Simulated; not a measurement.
Run report: WTe2, band-structure calculation (part 1 of 2)

System: WTe2 (6 atoms in the cell).
Method: DFT, r2SCANh, plane waves, PAW, no spin polarisation.

The structure derives from a Materials Project entry. The geometry comes from this level: r2scan-rvv10. Figures and captions count atoms from 1; the log counts them from 0 in places.

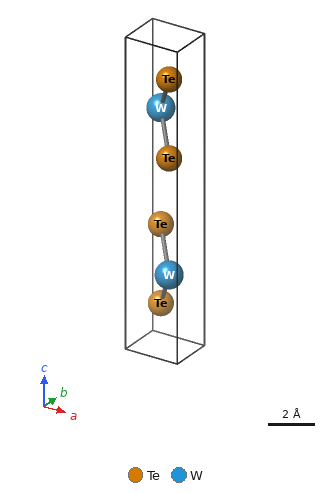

**Figure 1.** The structure (ball-and-stick view of the cell of the calculation, seen slightly off an axis). An atom can appear more than once, as a periodic image. Near neighbours in the periodic cell (some may lie outside the picture): Te has 3 W at 2.72 Å; W has 6 Te at 2.72 Å.

The input
```yaml
crystal:
  lattice:
    - [3.539122807, 0.0, 0.0]
    - [-1.7695614035, 3.064970258, 0.0]
    - [0.0, 0.0, 14.2059196234]
  atoms:
    - { symbol: Te, position: [0.3333333333, 0.6666666667, 0.3766670483] }
    - { symbol: Te, position: [0.6666666667, 0.3333333333, 0.6233329517] }
    - { symbol: Te, position: [0.6666666667, 0.3333333333, 0.8766682927] }
    - { symbol: Te, position: [0.3333333333, 0.6666666667, 0.1233317073] }
    - { symbol: W, position: [0.3333333333, 0.6666666667, 0.7500005707] }
    - { symbol: W, position: [0.6666666667, 0.3333333333, 0.2499994293] }
kpoints:
  mp_grid: { grid: [6, 6, 2] }
  band_path:
    path:
      - [0.0, 0.0, 0.0]
      - [0.5, 0.0, 0.0]
      - [0.3333333333, 0.3333333333, 0.0]
      - [0.0, 0.0, 0.5]
      - [0.5, 0.0, 0.5]
      - [0.3333333333, 0.3333333333, 0.5]
      - [0.192708, 0.195312, 0.0]
    npoints: 1
hamiltonian:
  xc: r2scanh
scf:
  occupations: { method: fixed }
  n_extra_bands: 5
output:
  forces: true
  stress: true
  eigenvalues: true
  write_density: true
  write_potential: true
  elf: true
  volumetric_format: npy
```

Run as:
```bash
dft run input.yaml --threads 4 --pin off --max-ram 5529MiB --backend cpu --events-out ev --progress --plain --runs-dir out
```

The program's output
```
Warning: the atoms were moved onto the symmetric positions of the space group found under crystal.symmetry.tolerance 1.0e-5 (fractional; no operation is sought that the atoms, as they stand in a round, miss by more than twice it, and no atom is moved by as much as it), and the run uses the moved positions. Before a round's move an operation carried an atom to 1.77e-5 Å from where it should land, the largest such distance. Atom 0 (counting from 0) moved farthest, by 8.84e-6 Å; the longest move in fractions of the cell, of whichever atom, is 0.06 of the tolerance, in 1 round. To run the atoms as typed, lower crystal.symmetry.tolerance until the operations that they miss are no longer found, or set crystal.symmetry.detect: false (a key that needs symmetry detection or time reversal refuses this as the deck is read). The positions used, in the order of the run's atom list: position: [0.3333333333333333, 0.6666666666666666, 0.3766676705]; position: [0.6666666666666666, 0.3333333333333333, 0.6233323295]; position: [0.6666666666666666, 0.3333333333333333, 0.8766676704999999]; position: [0.3333333333333333, 0.6666666666666666, 0.12333232950000003]; position: [0.3333333333333333, 0.6666666666666666, 0.75]; position: [0.6666666666666666, 0.3333333333333333, 0.25000000000000006]; The lattice was moved too: crystal.lattice keeps the space group found at crystal.symmetry.tolerance 1.0e-5 only nearly: the operation that it misses by the most changes a squared length by the fraction 1.42e-11. The run uses the lattice that is a stretch of the typed one, with no rotation, onto the one that keeps every operation to a double's rounding (on a very oblique basis the stretch itself rounds by more); the deck's lattice vector that moved farthest moved by 1.45e-11 Å. To run the lattice as typed, set crystal.symmetry.detect: false, as for the atoms. crystal.lattice made exact, in Å and degrees: [[3.5391228070144964, 0.0, 0.0], [-1.7695614035072482, 3.0649702579874454, 0.0], [0.0, 0.0, 14.2059196234]]. Pasted over the deck's crystal.lattice, beside positions in fractional coordinates, it runs the same cell (given as lengths and angles, that cell in the form's own orientation, a rigid turn of the misfit's size from the one run here, for which a checkpoint.post_process_only pass over this run's state can be refused: where this run relaxes nothing, give such a pass this deck's own crystal.lattice, as typed; behind a relaxation, as crystal.lattice, the state's own cell, identity.cell in its checkpoint.json), and a matrix so pasted ends this notice, except on a very skew basis of the lattice, where the rounding of the pasted numbers themselves can read as a misfit: the cell is then moved again, and that move is told again. The lattice as run is in this notice's lattice.as_run_ang field (Run.prep()["deck_notices"] in Python, the deck_notice line of an events file, deck_notices of dft run --dry-run=json, or deck_notices in record.json in the deck's checkpoint.write directory).
Warning: output.stress: scf.convergence.dr2_threshold = 1e-7 eV (the SCF's general default) is looser than the 6e-10 eV advised for a printed stress (1e-10 eV for each atom of the cell: 6). What an SCF threshold leaves in a stress goes as its square root, and in the free energy as the threshold itself, and one threshold admits the most on a small cell: of the crystals measured, under no hybrid functional and no lock of the moments, on runs that ended without the residual-converged pass, on stresses that held no estimate of that error, the worst erred by over 100 MPa in a component at 1e-7 eV an atom and by under 5 at 1e-10. Set scf.convergence.dr2_threshold to 6e-10 eV or tighter. The threshold is an SCF's pass mark: one that does not reach it within its budget of iterations ends unconverged, or closes short of it on a stop that the run arms, and scf.convergence.dr2_threshold's page says what that costs each kind of run
Warning: output.stress: scf.exx.energy_threshold = 1e-6 eV is looser than the 6e-8 eV advised for a stress under a hybrid functional (1e-8 eV for each atom of the cell: 6). Every SCF of the exchange loop can meet its threshold on dr2 while the loop round them stops early: no threshold on dr2 bounds what that leaves in the stress. Set scf.exx.energy_threshold to 6e-8 eV or tighter. The threshold is the loop's pass mark: a loop that does not reach it within its budget of cycles ends unconverged, and scf.exx.energy_threshold's page has the law
scf.n_extra_bands = 5 over 46 filled bands (N_el = 92.0): the run solves 51 bands
Engine: dft, aarch64-unknown-linux-gnu
Pseudopotentials: kind: paw
Pseudopotential: Te, paw, valence charge 16, recommended cutoff 500 eV (meta_gga), Te.paw
Pseudopotential: W, paw, valence charge 14, recommended cutoff 500 eV (meta_gga), W.paw
Functional definition: r2SCANh
  parameter a = 0.1
  parameter k0 = 0.174
  parameter k1 = 0.065
  parameter a1 = 4.9479
  exchange = (1 - a)*r2scan_x(k0 = k0, k1 = k1, a1 = a1) + a*exact_x
  correlation = r2scan_c
davidson cushion auto → on  (no smearing: the cushion is to keep the highest requested band from converging to the state above it; pin scf.eigensolver.cushion to override)
Crystal: 6 atoms, lattice volume = 154.096 Å³
Basis set: ecut = 500 eV, 3939 PW (Γ), exchange–correlation on 108×108×432 points (64 copies of the dense FFT grid, shifted against one another)
Bands: 51, of which v1, the nominal top of the filled ones, is band 46 counted from 1 (45 counted from 0)
Symmetry: 24 space group operations
Space group: P63/mmc (ITA 194), of the structure as read, at distance tolerance 5.4e-5 Å
k-points: 14 of 72
Non-local potential: Te, projectors of the file, l = 0: 2, l = 1: 2, l = 2: 2, l = 3: 2
Non-local potential: W, projectors of the file, l = 0: 3, l = 1: 2, l = 2: 2, l = 3: 1
PAW form: soft (Blöchl's): semilocal exchange-correlation on the pseudo side does not see the compensation charge
PAW frozen core: Te, regenerated for the run's functional, and the local potential with it (the file was generated under x = pbe(κ = 0.804, μ = 0.2195149727645171), c = pbe(β = 0.06672455060314922))
PAW frozen core: W, regenerated for the run's functional, and the local potential with it (the file was generated under x = pbe(κ = 0.804, μ = 0.2195149727645171), c = pbe(β = 0.06672455060314922))
PAW one-centre angular grid: Te, 590 points (default); XC on 160 Gauss nodes
PAW one-centre angular grid: W, 590 points (default); XC on 160 Gauss nodes
Initial density: superposition of atomic densities (neutral atoms: chi_scale 0, normalization atom), corrected by the library's trained network
Initial wavefunctions: pseudopotential atomic-orbital guess
Functional: x = r2scan, c = r2scan; τ floored in thin density (d = 2e-4 eV/Å³), warm-up for x = 0.9 r2scan + 0.1 exact, c = r2scan; τ floored in thin density (d = 2e-4 eV/Å³)
SCF iter   1: F=—  HF=-48774.234284 eV  |F-HF|=—  |Δ(HF+E_count)|=         —  Δρ=4.85e-3  dr2=1.33e-2  dr2_τ=6.31e-2  ethr=1.77e-3  ⟨swp⟩=5.9  Hψ=2976  notcnv=0
preconditioner: auto → none  [insulator: Δε(μ)=1.045 eV  Ē_g=7.039 eV  n_scr=52 (ndim 8)  ℏωp=17.9 eV  f_vac=0.027]
SCF iter   2: F=—  HF=-48774.353369 eV  |F-HF|=—  |Δ(HF+E_count)|=   1.19e-1  Δρ=2.91e-3  dr2=4.99e-3  dr2_τ=5.00e-4  ethr=1.44e-5  ⟨swp⟩=4.4  Hψ=2365  notcnv=0
SCF iter   3: F=—  HF=-48774.361605 eV  |F-HF|=—  |Δ(HF+E_count)|=   8.24e-3  Δρ=1.68e-3  dr2=1.04e-2  dr2_τ=2.29e-4  ethr=5.42e-6  ⟨swp⟩=3.9  Hψ=1915  notcnv=0
SCF iter   4: F=—  HF=-48774.363522 eV  |F-HF|=—  |Δ(HF+E_count)|=   1.92e-3  Δρ=1.33e-3  dr2=9.97e-3  dr2_τ=5.56e-4  ethr=5.42e-6  ⟨swp⟩=4.0  Hψ=1902  notcnv=0
SCF iter   5: F=—  HF=-48774.362475 eV  |F-HF|=—  |Δ(HF+E_count)|=   1.05e-3  Δρ=5.66e-4  dr2=1.95e-3  dr2_τ=2.39e-6  ethr=5.42e-6  ⟨swp⟩=2.6  Hψ=1597  notcnv=0
iter 6 solved again at ethr=1.12e-7 eV; its pass at ethr=2.12e-6 eV (dr2=1.03e-4 eV) is discarded
SCF iter   6: F=-48774.362170 eV  HF=-48774.362260 eV  |F-HF|=9.02e-5  |Δ(HF+E_count)|=   2.14e-4  Δρ=1.27e-4  dr2=9.98e-5  dr2_τ=3.13e-7  ethr=1.12e-7  ⟨swp⟩=3.1  Hψ=3254  notcnv=0
SCF 1 stopped early in 6 iterations: F = -48774.362170 eV  dr2 = 9.98e-5
  greatest PAW one-centre occupation: 0.999 electrons in one spin orbital (limit 2), on the W atom at site 5 (counted from 0), in its partial waves of l = 0
Initial density: handed on by an earlier stage of this run
Initial wavefunctions: those handed on with the density
Functional: x = 0.9 r2scan + 0.1 exact, c = r2scan; τ floored in thin density (d = 2e-4 eV/Å³)
Frozen-core exchange: fock
SCF iter   1: F=—  HF=-48771.039804 eV  |F-HF|=—  |Δ(HF+E_count)|=         —  Δρ=2.68e-3  dr2=2.26e-2  dr2_τ=2.56e-3  ethr=1.08e-6  ⟨swp⟩=6.1  Hψ=3127  notcnv=0
preconditioner: auto → none  [insulator: Δε(μ)=1.450 eV  Ē_g=7.731 eV  n_scr=52 (ndim 8)  ℏωp=17.9 eV  f_vac=0.027]
SCF iter   2: F=—  HF=-48771.044308 eV  |F-HF|=—  |Δ(HF+E_count)|=   4.50e-3  Δρ=2.96e-3  dr2=6.28e-2  dr2_τ=3.99e-3  ethr=1.08e-6  ⟨swp⟩=5.0  Hψ=2710  notcnv=0  recentre
SCF iter   3: F=—  HF=-48771.035640 eV  |F-HF|=—  |Δ(HF+E_count)|=   8.67e-3  Δρ=1.07e-3  dr2=3.12e-3  dr2_τ=3.87e-5  ethr=1.08e-6  ⟨swp⟩=4.6  Hψ=2526  notcnv=0
SCF iter   4: F=—  HF=-48771.036360 eV  |F-HF|=—  |Δ(HF+E_count)|=   7.20e-4  Δρ=3.74e-4  dr2=2.58e-4  dr2_τ=1.31e-5  ethr=1.08e-6  ⟨swp⟩=3.0  Hψ=1900  notcnv=0
SCF iter   5: F=—  HF=-48771.036333 eV  |F-HF|=—  |Δ(HF+E_count)|=   2.72e-5  Δρ=1.58e-4  dr2=3.06e-5  dr2_τ=1.17e-6  ethr=2.68e-7  ⟨swp⟩=3.1  Hψ=1752  notcnv=0
SCF iter   6: F=—  HF=-48771.036408 eV  |F-HF|=—  |Δ(HF+E_count)|=   7.52e-5  Δρ=1.00e-4  dr2=4.51e-5  dr2_τ=2.39e-6  ethr=2.52e-8  ⟨swp⟩=3.4  Hψ=1970  notcnv=0
SCF iter   7: F=-48771.036401 eV  HF=-48771.036401 eV  |F-HF|=2.24e-8  |Δ(HF+E_count)|=   6.72e-6  Δρ=1.23e-5  dr2=1.34e-7  dr2_τ=1.40e-8  ethr=2.52e-8  ⟨swp⟩=3.0  Hψ=1728  notcnv=0
SCF 2 stopped early in 7 iterations: F = -48771.036401 eV  dr2 = 1.34e-7
  Residual-converged pass: ⟨swp⟩=4.0  Hψ=2397  notcnv=0  max |occ|·‖R‖ = 6.1e-6 eV (tolerance 6.7e-6 eV)  dr2=1.20e-7  dr2_τ=1.11e-8  dr2_onsite=1.12e-8  max |Δocc| = 0.0e0
hybrid outer 1: dexx = +1.420e-3 eV, tail = 3.11e-6 eV
Frozen-core exchange: fock
SCF iter   1: F=—  HF=-48771.036409 eV  |F-HF|=—  |Δ(HF+E_count)|=         —  Δρ=9.22e-6  dr2=2.19e-7  dr2_τ=3.72e-8  ethr=1.69e-8  ⟨swp⟩=2.9  Hψ=1613  notcnv=0
preconditioner: auto → none  [insulator: Δε(μ)=1.462 eV  Ē_g=7.705 eV  n_scr=52 (ndim 8)  ℏωp=17.9 eV  f_vac=0.027]
SCF iter   2: F=—  HF=-48771.036409 eV  |F-HF|=—  |Δ(HF+E_count)|=  7.28e-10  Δρ=3.69e-6  dr2=1.38e-8  dr2_τ=7.02e-10  ethr=2.29e-10  ⟨swp⟩=3.9  Hψ=1960  notcnv=0
SCF iter   3: F=-48771.036409 eV  HF=-48771.036409 eV  |F-HF|=2.07e-9  |Δ(HF+E_count)|=   2.37e-8  Δρ=1.08e-6  dr2=1.67e-9  dr2_τ=2.87e-10  ethr=1.33e-11  ⟨swp⟩=4.1  Hψ=2306  notcnv=0
SCF 3 converged in 3 iterations: F = -48771.036409 eV  dr2 = 1.67e-9
  Residual-converged pass: ⟨swp⟩=3.0  Hψ=1772  notcnv=0  max |occ|·‖R‖ = 7.5e-7 eV (tolerance 7.7e-7 eV)  dr2=1.68e-9  dr2_τ=2.93e-10  dr2_onsite=1.16e-9  max |Δocc| = 0.0e0
```

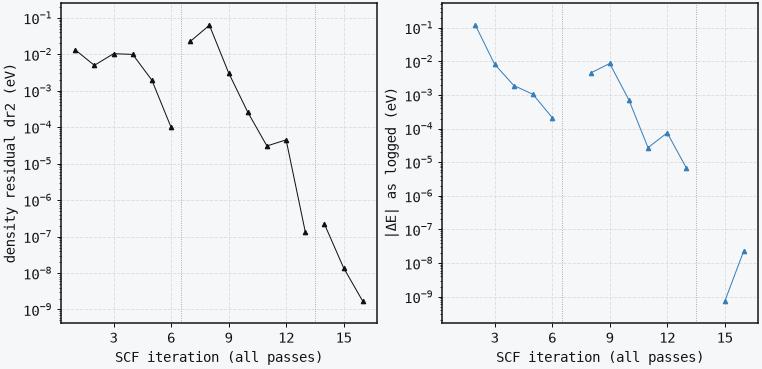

**Figure 2.** Convergence of the self-consistent field: density residual dr2 and size of the energy change against the SCF iteration. The run starts with a semilocal functional; after that each stretch between dotted lines is one SCF of the hybrid functional between two exact rebuilds of the exchange operator by the outer loop. Early passes are stopped at a loose threshold. The passes take 6, 7 and 3 iterations.

```
hybrid outer 2: dexx = +2.669e-8 eV, tail = 6.34e-9 eV, Δε = 2.37e-4 eV (about 1.62e-5 eV left of the loop's levels), ΔF = 2.95e-4 eV/Å (tail 1.67e-4)
NSCF: frozen V_eff on 7 k-points
hybrid SCF converged: 2 outer / 10 inner (+6 warm-up), last move |dexx| = 2.67e-8 eV, tail = 6.34e-9 eV
Stability not checked: this state was not tested for a lower state beside it, because the functional holds exact exchange (a hybrid, or Hartree-Fock), whose exchange loop this test does not read (fock_operator; see scf.lower_state_search)
Free energy (F): -48771.036409 eV
Frozen-core exchange: fock
Harris-Foulkes:  -48771.036409 eV  (|F-HF|=2.07e-9)
Internal energy: -48771.036409 eV  (E = F + TS)
E sigma→0 (E₀):  -48771.036409 eV
Fermi energy:    12.142508 eV
--- Per-component energies (eV) ---
  E_band       = -1407.107614
  E_kinetic    = 1625.749715
  E_local      = -7330.026447  (includes V_loc(G=0)·N_el)
  E_nonlocal   = -1236.879361
  E_hartree    = 4182.200542
  E_xc         = -873.637500
  E_vxc        = -876.739134  (∫ρ·V_xc dr)
  E_exx        = -120.091703  (= α·E_x^exact, valence–valence)
  E_paw        = -35896.512469  (= ΣΔE_a)
  E_vpaw       = -1760.554591  (= ΣTr[D̂ρ^β])
  E_aug_tail   = -0.000242  (compensation charges beyond the density's cutoff)
  E_vtau       = 47.121560  (kinetic-family band-sum trace: ∫τ·v_τ [+ j·A + Jᵃ·Aᵃ] dr)
  E_ewald      = -9119.223820
  E_core_change = -2.615122  (= ΣΔE_core)
  E_smearing   = -0.000000  (= −TS)
  E_closure    = -0.000000  (closes the sum)
  Σ components = -48771.036409   (vs F -48771.036409, Δ=0.00e0)
--- Forces (eV/Å), atoms counted from 1 ---
  atom   1  Te     0.00000000     0.00000000    -0.17955419
  atom   2  Te     0.00000000    -0.00000000     0.17955419
  atom   3  Te     0.00000000    -0.00000000    -0.17955419
  atom   4  Te     0.00000000     0.00000000     0.17955419
  atom   5  W      0.00000000     0.00000000     0.00000000
  atom   6  W      0.00000000    -0.00000000    -0.00000000
  max |Σ_I F_I| component: 1.39e-17 eV/Å
--- Stress (GPa, compression-positive) ---
        0.120737       0.000000      -0.000000
        0.000000       0.120737      -0.000000
       -0.000000      -0.000000       0.011379
  P = ⅓ Tr σ = 0.0843 GPa (0.843 kbar)
--- Band table (eV; the first three rows and the last of 14) ---
  k-point 0: bands = ["-65.1588", "-65.1588", "-28.2964", "-28.2964", "-28.2677", "-28.2677", "-28.2677", "-28.2677", "-26.4735", "-26.4735", "-26.4733", "-26.4733", "-26.4600", "-26.4600", "-26.4600", "-26.4600", "-26.4084", "-26.4084", "-26.4072", "-26.4072", "-26.3966", "-26.3961", "-26.3961", "-26.3953", "-26.3952", "-26.3952", "-26.3853", "-26.3840", "-2.3054", "-2.0715", "-1.0630", "-0.6304", "5.1999", "6.3988", "8.6745", "9.8839", "9.8839", "9.8999", "9.8999", "10.9178", "10.9178", "10.9558", "10.9558", "11.0387", "11.3033", "12.0866", "15.6562", "15.6562", "15.7556", "15.7556", "15.9153"]
```

The r2SCANh single point behind this (6 atoms in its input) needed 3.2 min of wall time on 4 threads of Arm Neoverse V1, with a peak memory of 4.4 GiB. The host was shared, and the program was a development build.
